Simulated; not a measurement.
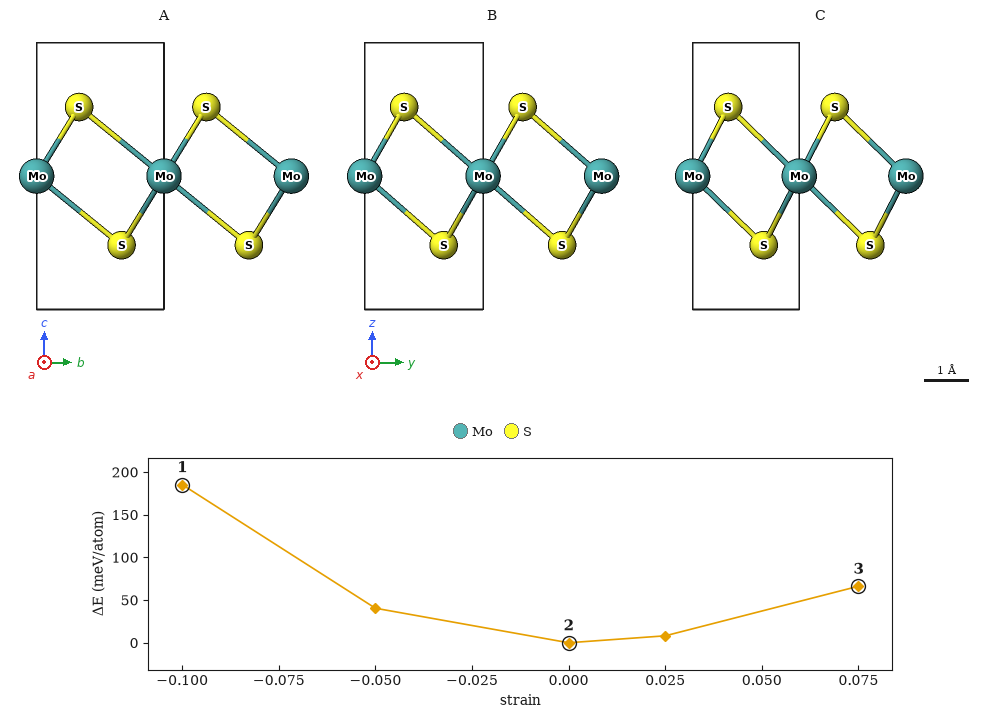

A scan of a crystal of MoS₂ (P-3m1): the cell is strained along y alone, with the atoms kept at their fractional coordinates. x, y and z are the Cartesian axes of the input. The frames are shuffled; the numbered points of the plot belong to them. A ball-and-stick model of the cell of the calculation, repeated 3 × 2 × 1 with one cell outlined, seen along the a axis.

All numbers below come from an electronic-structure code, DFT PBEsol, scalar-relativistic, plane waves, PAW. Set-up: plane-wave cutoff 420 eV; k-point mesh 18 × 18 × 8; occupations gaussian; smearing width 0.15 eV; no spin polarisation. Energies (free energies at the smearing named) are counted from the relaxed crystal.

> Match the frames to the points.

Point 1 is frame C (the strain −0.10, 185.3 meV/atom); 2 is frame B (the strain 0.00, 0.0 meV/atom); 3 is frame A (the strain 0.075, 66.2 meV/atom). The lowest computed point lies at the strain 0.00 (0.0 meV/atom). The end points stand at 185.3 meV/atom (−0.10) and 66.2 meV/atom (0.075). The distortion takes the space group from P-3m1 to C2/m. At the strain −0.10 the cell of the drawing goes b 3.141 → 2.909 Å, γ 120.0° → 122.7°.

Limits of the set-up: layers or molecules are held without a dispersion correction, so any spacing between them is unreliable.

Timing: 5 of the runs behind this (PBEsol single point; inputs of 3 atoms) took 12 to 42 s of wall time each (median 30 s), on one thread of Arm Neoverse V1. Launch command: `dft run input.yaml --threads 1 --pin off --max-ram 2560MiB --backend cpu --events-out ev --progress --plain --runs-dir out`. The hosts were shared, and the program was a development build.
